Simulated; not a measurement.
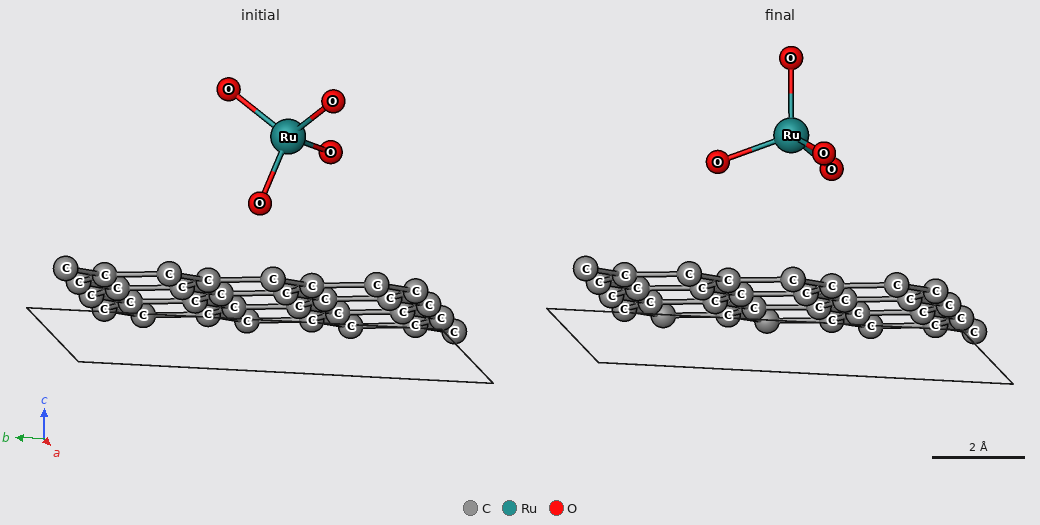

The structure of a slab of composition RuC32O4 (cut from the R-3m phase) before (left) and after (right) a constrained relaxation, at one scale.

Style: ball-and-stick. Shown: the cell of the calculation, outlined in the plane, without the vacuum (origin shifted), from a free direction.

Case: 1 RuO4 a cell, tilted, over a hollow C-C site. The slab is the (0 0 1) face of C with RuO4 on it. 1 atoms are held fixed.

Theory: DFT PBE+D3(BJ), scalar-relativistic, plane waves, PAW.

Input file:
```yaml
crystal:
  lattice:
    - [9.8601980332, 0.0, 0.0]
    - [-4.9300990166, 8.5391819831, 0.0]
    - [0.0, 0.0, 20.6016100064]
  atoms:
    - { symbol: C, position: [0.4166666667, 0.3333333333, 0.3883191653] }
    - { symbol: C, position: [0.4166666667, 0.5833333333, 0.3883191653] }
    - { symbol: C, position: [0.4166666667, 0.8333333333, 0.3883191653] }
    - { symbol: C, position: [0.4166666667, 0.0833333333, 0.3883191653] }
    - { symbol: C, position: [0.6666666667, 0.3333333333, 0.3883191653] }
    - { symbol: C, position: [0.6666666667, 0.5833333333, 0.3883191653] }
    - { symbol: C, position: [0.6666666667, 0.8333333333, 0.3883191653] }
    - { symbol: C, position: [0.6666666667, 0.0833333333, 0.3883191653] }
    - { symbol: C, position: [0.9166666667, 0.3333333333, 0.3883191653] }
    - { symbol: C, position: [0.9166666667, 0.5833333333, 0.3883191653] }
    - { symbol: C, position: [0.9166666667, 0.8333333333, 0.3883191653] }
    - { symbol: C, position: [0.9166666667, 0.0833333333, 0.3883191653] }
    - { symbol: C, position: [0.1666666667, 0.3333333333, 0.3883191653] }
    - { symbol: C, position: [0.1666666667, 0.5833333333, 0.3883191653] }
    - { symbol: C, position: [0.1666666667, 0.8333333333, 0.3883191653] }
    - { symbol: C, position: [0.1666666667, 0.0833333333, 0.3883191653] }
    - { symbol: C, position: [0.3333333333, 0.1666666667, 0.3883973147] }
    - { symbol: C, position: [0.3333333333, 0.4166666667, 0.3883973147] }
    - { symbol: C, position: [0.3333333333, 0.6666666667, 0.3883973147] }
    - { symbol: C, position: [0.3333333333, 0.9166666667, 0.3883973147] }
    - { symbol: C, position: [0.5833333333, 0.1666666667, 0.3883973147] }
    - { symbol: C, position: [0.5833333333, 0.4166666667, 0.3883973147] }
    - { symbol: C, position: [0.5833333333, 0.6666666667, 0.3883973147] }
    - { symbol: C, position: [0.5833333333, 0.9166666667, 0.3883973147] }
    - { symbol: C, position: [0.8333333333, 0.1666666667, 0.3883973147] }
    - { symbol: C, position: [0.8333333333, 0.4166666667, 0.3883973147] }
    - { symbol: C, position: [0.8333333333, 0.6666666667, 0.3883973147] }
    - { symbol: C, position: [0.8333333333, 0.9166666667, 0.3883973147] }
    - { symbol: C, position: [0.0833333333, 0.1666666667, 0.3883973147] }
    - { symbol: C, position: [0.0833333333, 0.4166666667, 0.3883973147] }
    - { symbol: C, position: [0.0833333333, 0.6666666667, 0.3883973147] }
    - { symbol: C, position: [0.0833333333, 0.9166666667, 0.3883973147] }
    - { symbol: Ru, position: [0.7713385258, -0.0652718039, 0.5653980442] }
    - { symbol: O, position: [0.75, 0.0, 0.4913018935] }
    - { symbol: O, position: [0.8629276473, 0.0897518541, 0.6175056222] }
    - { symbol: O, position: [0.8813856356, -0.1541136155, 0.5571753859] }
    - { symbol: O, position: [0.5910206089, -0.1967253107, 0.5956141293] }
basis:
  ecutwfc: 420
kpoints:
  mp_grid: { grid: [2, 2, 1] }
hamiltonian:
  xc: pbe
  dispersion: d3bj
scf:
  occupations: { method: gaussian, width: 0.05 }
output:
  forces: true
  eigenvalues: true
relax:
  adjacent_minimum: "off"
  f_tol: 0.04
  max_steps: 100
  constraints: [{ sites: [0] }]
efield:
  axis: 3
  dipole_correction: true
  ramp_width: 0.04
```

Launched with:
```bash
dft run input.yaml --threads 4 --pin off --max-ram 10240MiB --backend cpu --events-out ev --progress --plain --runs-dir out
```

**What changed between the two?**

Over 24 accepted moves (26 points after the start) the energy falls by 0.448 eV per cell of the calculation. Largest force component: 1.5 eV/Å at the start, 0.016 eV/Å at the end. 2 steps only repeated the SCF at the same geometry. The forces were under the threshold at step 8 (counted from 0), but the run went on from there. The largest move is that of O34, 1.65 Å at 56° to the normal (+c side). Largest moves by element: O 1.65 Å, Ru 0.57 Å, C 0.02 Å. The lattice vectors keep their values. Among the contacts that change: Ru33–O34 1.710 → 1.703 Å.

Run time: the PBE+D3(BJ) relaxation behind this (37 atoms in its input) took 4.3 min of wall time on 4 threads of Intel Xeon 6975P-C (Granite Rapids), with a peak memory of 4.3 GiB. The host was shared with other jobs. The program was a development build.
